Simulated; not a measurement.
C9O (slab)

Input

```
crystal:
  lattice:
    - [7.3951485247, 0.0, 0.0]
    - [-3.6975742623, 6.4043864871, 0.0]
    - [0.0, 0.0, 18.0016100066]
  atoms:
    - { symbol: C, position: [0.5555555556, 0.4444444444, 0.4444046948] }
    - { symbol: C, position: [0.5555555556, 0.7777777778, 0.4444046948] }
    - { symbol: C, position: [0.5555555556, 0.1111111111, 0.4444046948] }
    - { symbol: C, position: [0.8888888889, 0.4444444444, 0.4444046948] }
    - { symbol: C, position: [0.8888888889, 0.7777777778, 0.4444046948] }
    - { symbol: C, position: [0.8888888889, 0.1111111111, 0.4444046948] }
    - { symbol: C, position: [0.2222222222, 0.4444444444, 0.4444046948] }
    - { symbol: C, position: [0.2222222222, 0.7777777778, 0.4444046948] }
    - { symbol: C, position: [0.2222222222, 0.1111111111, 0.4444046948] }
    - { symbol: C, position: [0.4444444444, 0.2222222222, 0.4444941315] }
    - { symbol: C, position: [0.4444444444, 0.5555555556, 0.4444941315] }
    - { symbol: C, position: [0.4444444444, 0.8888888889, 0.4444941315] }
    - { symbol: C, position: [0.7777777778, 0.2222222222, 0.4444941315] }
    - { symbol: C, position: [0.7777777778, 0.5555555556, 0.4444941315] }
    - { symbol: C, position: [0.7777777778, 0.8888888889, 0.4444941315] }
    - { symbol: C, position: [0.1111111111, 0.2222222222, 0.4444941315] }
    - { symbol: C, position: [0.1111111111, 0.5555555556, 0.4444941315] }
    - { symbol: C, position: [0.1111111111, 0.8888888889, 0.4444941315] }
    - { symbol: O, position: [-0.1578122629, -0.1748578656, 0.5661499167], spin: 2.0 }
    - { symbol: O, position: [0.0, 0.0, 0.5661499167] }
basis:
  ecutwfc: 420
kpoints:
  mp_grid: { grid: [3, 3, 1] }
hamiltonian:
  xc: pbe
  dispersion: d3bj
scf:
  occupations: { method: gaussian, width: 0.05 }
output:
  forces: true
  eigenvalues: true
  populations: true
  write_density: true
  write_potential: true
  elf: true
  volumetric_format: npy
magnetization:
  spin_polarized: true
relax:
  adjacent_minimum: "off"
  f_tol: 0.04
  max_steps: 100
  constraints: [{ sites: [0] }]
efield:
  axis: 3
  dipole_correction: true
  ramp_width: 0.04
```

Command:

```sh
dft run input.yaml --threads 2 --pin off --max-ram 5120MiB --backend cpu --events-out ev --progress --plain --runs-dir out
```

The fields are those of the relaxed geometry.

Spin-polarised.

Method: DFT PBE+D3(BJ), scalar-relativistic, plane waves, PAW.

The density is the valence pseudo-density of a PAW calculation; it isn't the true density close to the nuclei.

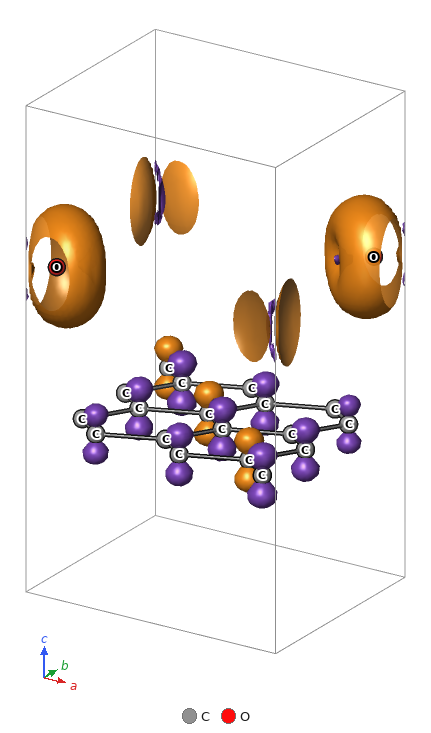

Figure 1. Isosurfaces of the spin density at +0.02 (orange) and −0.02 e/Å³ (purple), seen slightly off an axis. Sticks mark near contacts.

Which atoms carry the moments, and with what signs?

The largest spin moments sit on O: +0.5 μB (×2) in one cell of 20 atoms: parallel main moments (a ferromagnetic arrangement) in this solution. The cell of the calculation (20 atoms) carries 1.8 μB of net spin moment.

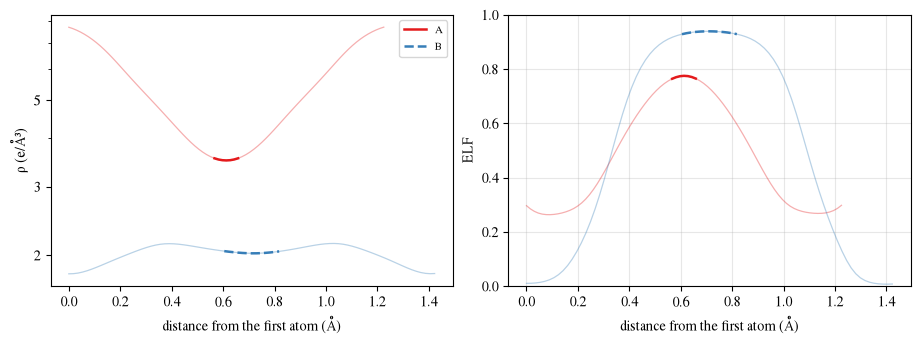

Figure 2. Valence charge density (pseudo) and ELF along straight lines between neighbouring atoms. Thin, pale parts lie inside the atomic spheres.

Which curve belongs to which contact (C–C and O–O)? The first atom named is at distance zero.

Curve A: O–O (1.22 Å): ρ is about 3.5 e/Å³ halfway; the ELF peaks at about 0.80 between the atoms. Curve B: C–C (1.42 Å): the density is about 2 e/Å³ at the midpoint; the ELF peaks at about 0.95 between the atoms.

Metal or insulator at this level of theory?

It is gapless in this calculation (a metal or semimetal).

Timing: the PBE+D3(BJ) relaxation behind this (20 atoms in its input) took 15 min on 2 threads of Arm Neoverse V1, with a peak memory of 1.3 GiB. The host was shared with other jobs. The program was a development build.
